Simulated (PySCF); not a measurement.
Density-of-states run of Ir (part 1 of 2)

The run: density-of-states run of Ir (P6₃/mmc, 2 atoms in the cell). Method and program: Kohn-Sham DFT of a periodic cell in Gaussian orbitals, PBEsol, DZVP-MOLOPT-SR/GTH-PBE, no spin polarisation (PySCF 2.14.0).

The structure derives from a Materials Project entry.

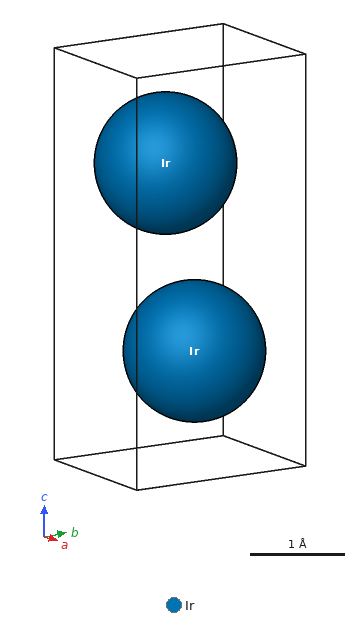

*The structure (spheres-only view of the cell of the calculation, seen slightly off an axis). An atom can appear more than once, as a periodic image.*

### Input
```python
import json
import numpy as np
from pyscf.pbc import gto, scf, dft, df

cell = gto.Cell()
cell.a = '''
  2.7513778946    0.0000000000    0.0000000000
 -1.3756889473    2.3827631521    0.0000000000
  0.0000000000    0.0000000000    4.4622900000'''
cell.atom = '''
Ir  -0.0000000001    1.5885087681    1.1155725000
Ir   1.3756889474    0.7942543840    3.3467175000'''
cell.unit = 'A'
cell.basis = 'DZVP-MOLOPT-SR-GTH-q17'
cell.pseudo = 'GTH-PBE-q17'
cell.ke_cutoff = 101  # hartree
cell.exp_to_discard = 0.02
cell.precision = 1e-08
cell.space_group_symmetry = True
cell.symmorphic = False
cell.max_memory = 5880  # MB
cell.verbose = 4
cell.build()

res = {}
kpts = cell.make_kpts([11, 11, 6], space_group_symmetry=True, time_reversal_symmetry=True)
cell.space_group_symmetry = False  # the mesh holds the operations; no search on the supercells of the integral code
mf = dft.KRKS(cell, kpts, xc='pbesol')
mf = mf.multigrid_numint()
mf = mf.smearing(sigma=0.00183747, method='fermi')  # hartree
mf.conv_tol = 1e-07
mf.max_cycle = 60

mf.kernel()
res.update(converged=bool(mf.converged), e_tot=mf.e_tot, nelec=cell.nelectron, nao=cell.nao, mesh=list(map(int, cell.mesh)), a=cell.lattice_vectors().tolist(), coords=cell.atom_coords().tolist(),
           mo_energy=[np.real(x).tolist() for x in mf.mo_energy], mo_occ=[np.real(x).tolist() for x in mf.mo_occ])
res.update(e_free=mf.e_free, e_zero=mf.e_zero)
res.update(kpts=kpts.kpts_scaled_ibz.tolist(), weights=kpts.weights_ibz.tolist())
res['parts'] = {k: float(np.real(v)) for k, v in mf.scf_summary.items() if np.isscalar(v)}
json.dump(res, open('results.json', 'w'))
if not mf.converged:
    raise SystemExit('SCF not converged')

print('levels (eV)')
for i, kp in enumerate(res['kpts'][:40]):
    print('k %7.4f %7.4f %7.4f  ' % tuple(kp), ' '.join('%.3f' % (x * 27.211386) for x in res['mo_energy'][i][:22]))

mf = mf.to_khf()  # unfold to the whole mesh
kpts = mf.kpts
# Mulliken populations
dm, s = np.asarray(mf.make_rdm1()), np.asarray(mf.get_ovlp())
sites = cell.aoslice_by_atom()[:, 2:]
tot = np.einsum('kij,kji->i', dm, s).real / len(kpts)
res['mulliken'] = [cell.atom_charge(i) - tot[a0:a1].sum() for i, (a0, a1) in enumerate(sites)]
print('Mulliken charges', np.round(res['mulliken'], 5))

# density of states, Gaussians of 0.15 eV
e = np.asarray(mf.mo_energy).real.reshape(1, -1) * 27.211386
ef = mf.get_fermi()
ef = np.max(ef) * 27.211386
x = np.arange(-15, 10.01, 0.1) + round(ef, 1)
dos = np.exp(-((x[:, None, None] - e) / 0.15) ** 2 / 2).sum(-1).T / (0.15 * np.sqrt(2 * np.pi) * len(kpts)) * 2
res.update(dos_e=x.tolist(), dos=dos.tolist())
for a, b in zip(x[::5], dos.T[::5]):
    print('%8.2f' % a, ' '.join('%9.4f' % y for y in b))

# density on a uniform mesh
grids = dft.gen_grid.UniformGrids(cell)
grids.mesh = [15, 15, 25]
grids.build()
ni = dft.numint.KNumInt()
rho = [ni.get_rho(cell, x, grids, kpts) for x in [dm]]
np.save('rho.npy', np.reshape(rho, (-1, *grids.mesh)))
res['done'] = True
json.dump(res, open('results.json', 'w'))
```

Launched with:
```bash
OMP_NUM_THREADS=4 python -u run.py > log
```

### What the program printed
```
Discarded 0 diffused primitive functions, 0 contracted functions

PySCF version 2.14.0

[INPUT] verbose = 4
[INPUT] num. atoms = 2
[INPUT] num. electrons = 34
[INPUT] charge = 0
[INPUT] spin (= nelec alpha-beta = 2S) = 0
[INPUT] symmetry False subgroup None
[INPUT] Mole.unit = A
[INPUT] Symbol           X                Y                Z      unit          X                Y                Z       unit  Magmom
[INPUT]  1 Ir    -0.000000000100   1.588508768100   1.115572500000 AA   -0.000000000189   3.001846518179   2.108126497096 Bohr   0.0
[INPUT]  2 Ir     1.375688947400   0.794254384000   3.346717500000 AA    2.599675343177   1.500923258995   6.324379491289 Bohr   0.0

nuclear repulsion = -180.605461832129
number of shells = 8
number of NR pGTOs = 192
number of NR cGTOs = 52
basis = DZVP-MOLOPT-SR-GTH-q17
ecp = {}
lattice vectors  a1 [5.199350686, 0.000000000, 0.000000000]
                 a2 [-2.599675343, 4.502769777, 0.000000000]
                 a3 [0.000000000, 0.000000000, 8.432505988]
dimension = 3
low_dim_ft_type = None
Cell volume = 197.417
exp_to_discard = 0.02
rcut = 29.696669295988645 (nimgs = [7 7 4])
precision = 1e-08
pseudo = GTH-PBE-q17
ke_cutoff = 101
    = [25 25 42] mesh (26250 PWs)
[Cell] Point group symbol:  6/mmm
time reversal: False
k-points in IBZ                         weights
  0:  0.000000,  0.000000,  0.000000    1/726
  1:  0.000000,  0.000000,  0.500000    1/726
  2:  0.000000,  0.000000,  0.666667    2/726
  3:  0.000000,  0.000000,  0.833333    2/726
  4:  0.545455,  0.454545,  0.000000    6/726
  5:  0.545455,  0.454545,  0.500000    6/726
  6:  0.545455,  0.454545,  0.666667    12/726
  7:  0.545455,  0.454545,  0.833333    12/726
  8:  0.636364,  0.363636,  0.000000    6/726
  9:  0.636364,  0.363636,  0.500000    6/726
 10:  0.636364,  0.363636,  0.666667    12/726
 11:  0.636364,  0.363636,  0.833333    12/726
 12:  0.727273,  0.272727,  0.000000    6/726
 13:  0.727273,  0.272727,  0.500000    6/726
 14:  0.727273,  0.272727,  0.666667    12/726
 15:  0.727273,  0.272727,  0.833333    12/726
 16:  0.727273,  0.636364,  0.000000    6/726
 17:  0.727273,  0.636364,  0.500000    6/726
 18:  0.727273,  0.636364,  0.666667    12/726
 19:  0.727273,  0.636364,  0.833333    12/726
 20:  0.727273,  0.727273,  0.000000    6/726
 21:  0.727273,  0.727273,  0.500000    6/726
 22:  0.727273,  0.727273,  0.666667    12/726
 23:  0.727273,  0.727273,  0.833333    12/726
 24:  0.818182,  0.181818,  0.000000    6/726
 25:  0.818182,  0.181818,  0.500000    6/726
 26:  0.818182,  0.181818,  0.666667    12/726
 27:  0.818182,  0.181818,  0.833333    12/726
 28:  0.818182,  0.636364,  0.000000    12/726
 29:  0.818182,  0.636364,  0.500000    12/726
 30:  0.818182,  0.636364,  0.666667    24/726
 31:  0.818182,  0.636364,  0.833333    24/726
 32:  0.818182,  0.727273,  0.000000    12/726
 33:  0.818182,  0.727273,  0.500000    12/726
 34:  0.818182,  0.727273,  0.666667    24/726
 35:  0.818182,  0.727273,  0.833333    24/726
 36:  0.818182,  0.818182,  0.000000    6/726
 37:  0.818182,  0.818182,  0.500000    6/726
 38:  0.818182,  0.818182,  0.666667    12/726
 39:  0.818182,  0.818182,  0.833333    12/726
 40:  0.909091,  0.090909,  0.000000    6/726
 41:  0.909091,  0.090909,  0.500000    6/726
 42:  0.909091,  0.090909,  0.666667    12/726
 43:  0.909091,  0.090909,  0.833333    12/726
 44:  0.909091,  0.545455,  0.000000    6/726
 45:  0.909091,  0.545455,  0.500000    6/726
 46:  0.909091,  0.545455,  0.666667    12/726
 47:  0.909091,  0.545455,  0.833333    12/726
 48:  0.909091,  0.636364,  0.000000    12/726
 49:  0.909091,  0.636364,  0.500000    12/726
 50:  0.909091,  0.636364,  0.666667    24/726
 51:  0.909091,  0.636364,  0.833333    24/726
 52:  0.909091,  0.727273,  0.000000    12/726
 53:  0.909091,  0.727273,  0.500000    12/726
 54:  0.909091,  0.727273,  0.666667    24/726
 55:  0.909091,  0.727273,  0.833333    24/726
 56:  0.909091,  0.818182,  0.000000    12/726
 57:  0.909091,  0.818182,  0.500000    12/726
 58:  0.909091,  0.818182,  0.666667    24/726
 59:  0.909091,  0.818182,  0.833333    24/726
 60:  0.909091,  0.909091,  0.000000    6/726
 61:  0.909091,  0.909091,  0.500000    6/726
 62:  0.909091,  0.909091,  0.666667    12/726
 63:  0.909091,  0.909091,  0.833333    12/726

******** <class 'pyscf.pbc.scf.smearing.SmearingKsymAdaptedKRKS'> ********
method = SmearingKsymAdaptedKRKS
initial guess = minao
damping factor = 0
level_shift factor = 0
DIIS = <class 'pyscf.scf.diis.CDIIS'>
diis_start_cycle = 1
diis_space = 8
diis_damp = 0
SCF conv_tol = 1e-07
SCF conv_tol_grad = None
SCF max_cycles = 60
direct_scf = True
direct_scf_tol = 1e-13

******** PBC SCF flags ********
N kpts (BZ) = 726
N kpts (IBZ) = 64
Exchange divergence treatment (exxdiv) = ewald
    madelung (= occupied orbital energy shift) = 0.054621989107728766
    Total energy shift due to Ewald probe charge = -1/2 * Nelec*madelung = -0.928573814831
DF object = <pyscf.pbc.df.fft.FFTDF object>
XC functionals = pbesol
small_rho_cutoff = 0
Uniform grid, mesh = [25 25 42]
Set gradient conv threshold to 0.000316228
nelec by numeric integration = 33.99999999999999
init E= -210.3719710024
    sigma = 0.00183747  Optimized mu = 1.04173473533  entropy = 0.35176035681
nelec by numeric integration = 34.000000000052765
    Total E(T) = -210.477490021025  Free energy = -210.478136370128  E0 = -210.477813195577
cycle= 1 E= -210.477490021025  delta_E= -0.106  |g|= 5.87  |ddm|= 59.9
    sigma = 0.00183747  Optimized mu = 0.813080787892  entropy = 0.542884893178
nelec by numeric integration = 34.00000000003899
    Total E(T) = -210.4347178673  Free energy = -210.435715402004  E0 = -210.435216634652
cycle= 2 E= -210.4347178673  delta_E= 0.0428  |g|= 6.06  |ddm|= 70.6
    sigma = 0.00183747  Optimized mu = 0.923982523553  entropy = 0.492101873648
nelec by numeric integration = 34.000000000048374
    Total E(T) = -210.750910399813  Free energy = -210.751814622243  E0 = -210.751362511028
cycle= 3 E= -210.750910399813  delta_E= -0.316  |g|= 0.0589  |ddm|= 31.6
    sigma = 0.00183747  Optimized mu = 0.92239633761  entropy = 0.493583187662
nelec by numeric integration = 34.000000000048594
    Total E(T) = -210.750926073607  Free energy = -210.751833017906  E0 = -210.751379545756
cycle= 4 E= -210.750926073607  delta_E= -1.57e-05  |g|= 0.0125  |ddm|= 0.344
    sigma = 0.00183747  Optimized mu = 0.922138938415  entropy = 0.493863443449
nelec by numeric integration = 34.00000000004855
    Total E(T) = -210.750927016725  Free energy = -210.751834475986  E0 = -210.751380746356
cycle= 5 E= -210.750927016725  delta_E= -9.43e-07  |g|= 0.00134  |ddm|= 0.0818
    sigma = 0.00183747  Optimized mu = 0.922127061488  entropy = 0.493866374045
nelec by numeric integration = 34.00000000004856
    Total E(T) = -210.750927032892  Free energy = -210.751834497539  E0 = -210.751380765216
cycle= 6 E= -210.750927032892  delta_E= -1.62e-08  |g|= 0.000197  |ddm|= 0.0148
    sigma = 0.00183747  Optimized mu = 0.922125011148  entropy = 0.49387968084
```

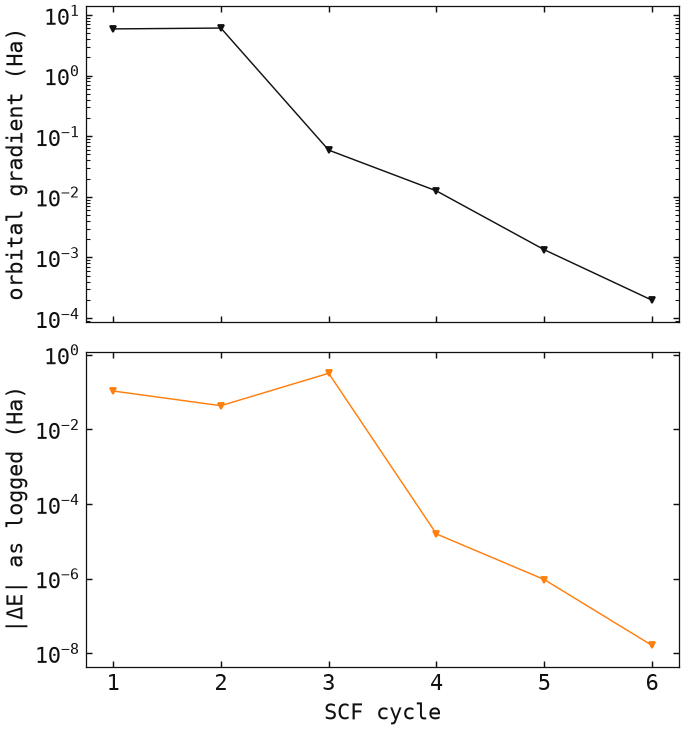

*Convergence of the self-consistent field: orbital gradient and size of the energy change against the SCF cycle.*

The residual falls almost steadily, with no more than small rises.

```
nelec by numeric integration = 34.000000000048566
    Total E(T) = -210.750927008713  Free energy = -210.75183449781  E0 = -210.751380753261
Extra cycle  E= -210.750927008713  delta_E= 2.42e-08  |g|= 0.000131  |ddm|= 0.00307
converged SCF energy = -210.750927008713
levels (eV)
k  0.0000  0.0000  0.0000   -67.552 -67.495 -26.118 -25.497 -25.497 -25.413 -25.394 -25.394 14.043 17.120 21.303 21.412 21.412 22.047 22.047 22.814 22.814 24.246 25.373 25.374 31.817 41.551
k  0.0000  0.0000  0.5000   -67.523 -67.523 -25.772 -25.772 -25.446 -25.446 -25.446 -25.446 16.254 16.254 20.778 20.778 21.296 21.296 21.296 21.296 24.662 24.662 24.662 24.662 39.512 39.512
k  0.0000  0.0000  0.6667   -67.538 -67.509 -25.947 -25.594 -25.471 -25.471 -25.420 -25.420 15.183 16.972 20.860 21.198 21.198 21.534 21.573 21.573 23.905 23.905 25.178 25.178 36.768 39.946
k  0.0000  0.0000  0.8333   -67.548 -67.498 -26.072 -25.490 -25.490 -25.462 -25.401 -25.401 14.347 17.130 21.162 21.296 21.296 21.895 21.895 23.156 23.166 23.166 25.361 25.361 33.497 40.690
k  0.5455  0.4545  0.0000   -67.498 -67.478 -26.003 -25.897 -25.827 -25.652 -25.578 -25.487 17.718 17.841 18.456 21.156 21.478 21.646 22.185 25.690 26.048 26.071 27.129 30.244 32.826 34.972
k  0.5455  0.4545  0.5000   -67.488 -67.488 -26.051 -26.051 -25.598 -25.598 -25.570 -25.570 17.508 17.508 19.330 19.330 23.043 23.043 23.935 23.935 25.953 25.953 26.821 26.821 32.912 32.912
k  0.5455  0.4545  0.6667   -67.493 -67.483 -26.064 -25.999 -25.675 -25.611 -25.563 -25.528 17.239 17.932 19.175 19.587 22.031 22.583 24.272 24.787 25.847 25.981 26.059 28.314 32.354 33.805
k  0.5455  0.4545  0.8333   -67.497 -67.479 -26.035 -25.931 -25.770 -25.641 -25.567 -25.498 17.398 17.888 19.069 20.087 21.380 22.144 23.266 25.398 25.789 26.125 26.807 29.711 32.368 34.642
k  0.6364  0.3636  0.0000   -67.508 -67.479 -25.925 -25.893 -25.822 -25.629 -25.532 -25.472 17.349 18.090 18.899 20.826 21.355 21.782 21.830 24.816 25.024 25.179 26.001 31.677 33.388 33.488
k  0.6364  0.3636  0.5000   -67.494 -67.494 -25.985 -25.985 -25.599 -25.599 -25.551 -25.551 17.662 17.662 19.513 19.513 22.721 22.721 22.999 22.999 25.325 25.325 26.028 26.028 35.461 35.461
k  0.6364  0.3636  0.6667   -67.501 -67.486 -26.007 -25.927 -25.690 -25.590 -25.545 -25.511 17.304 18.166 19.184 19.852 21.990 22.127 23.093 24.009 25.064 25.065 25.608 27.825 33.991 36.809
k  0.6364  0.3636  0.8333   -67.506 -67.481 -25.982 -25.863 -25.796 -25.618 -25.530 -25.482 17.265 18.179 19.163 20.155 21.554 21.746 22.533 24.844 24.897 24.960 25.866 30.078 33.089 35.695
k  0.7273  0.2727  0.0000   -67.523 -67.483 -25.976 -25.793 -25.693 -25.589 -25.482 -25.447 16.398 18.367 19.762 20.369 21.266 21.723 22.165 23.452 23.553 24.017 25.890 31.393 31.439 36.908
k  0.7273  0.2727  0.5000   -67.503 -67.503 -25.884 -25.884 -25.589 -25.589 -25.518 -25.518 17.726 17.726 19.746 19.746 21.434 21.434 22.697 22.697 24.711 24.711 25.519 25.519 38.376 38.376
k  0.7273  0.2727  0.6667   -67.513 -67.493 -25.944 -25.806 -25.673 -25.554 -25.523 -25.482 17.028 18.437 19.327 20.232 20.993 21.943 22.185 23.273 24.152 24.350 25.297 27.138 36.006 39.073
k  0.7273  0.2727  0.8333   -67.520 -67.485 -25.971 -25.764 -25.719 -25.580 -25.489 -25.456 16.562 18.471 19.597 20.374 21.003 21.842 22.209 23.632 23.672 23.884 25.733 29.131 33.765 37.450
k  0.7273  0.6364  0.0000   -67.486 -67.480 -25.924 -25.819 -25.798 -25.730 -25.674 -25.658 18.481 19.147 19.280 20.207 20.868 21.155 22.669 24.885 25.352 25.459 29.321 29.326 31.375 36.818
k  0.7273  0.6364  0.5000   -67.483 -67.483 -25.973 -25.973 -25.786 -25.786 -25.540 -25.540 18.770 18.770 19.890 19.890 21.006 21.006 22.864 22.864 25.463 25.463 31.269 31.269 32.653 32.653
k  0.7273  0.6364  0.6667   -67.485 -67.482 -25.963 -25.937 -25.832 -25.736 -25.580 -25.551 18.599 19.127 19.577 19.801 20.885 21.252 22.657 23.616 25.207 25.601 30.239 30.603 33.079 34.193
k  0.7273  0.6364  0.8333   -67.486 -67.481 -25.931 -25.868 -25.841 -25.697 -25.659 -25.606 18.537 19.213 19.312 19.951 20.895 21.235 22.649 24.795 24.978 25.492 29.540 29.647 32.050 35.842
k  0.7273  0.7273  0.0000   -67.492 -67.478 -25.916 -25.855 -25.781 -25.739 -25.638 -25.614 18.577 18.863 19.415 19.829 20.759 21.456 22.386 24.325 25.518 25.699 28.222 30.785 32.261 34.699
k  0.7273  0.7273  0.5000   -67.485 -67.485 -25.979 -25.979 -25.749 -25.749 -25.542 -25.542 18.572 18.572 20.049 20.049 20.991 20.991 22.649 22.649 25.718 25.718 29.602 29.602 33.862 33.862
k  0.7273  0.7273  0.6667   -67.489 -67.482 -25.969 -25.951 -25.781 -25.710 -25.592 -25.537 18.592 18.642 19.745 20.114 20.681 21.330 22.330 23.570 25.004 26.081 28.820 30.904 32.526 34.021
k  0.7273  0.7273  0.8333   -67.491 -67.479 -25.922 -25.916 -25.771 -25.719 -25.639 -25.576 18.592 18.802 19.611 19.677 21.096 21.165 22.343 24.389 24.919 25.911 28.407 31.058 32.856 33.265
```
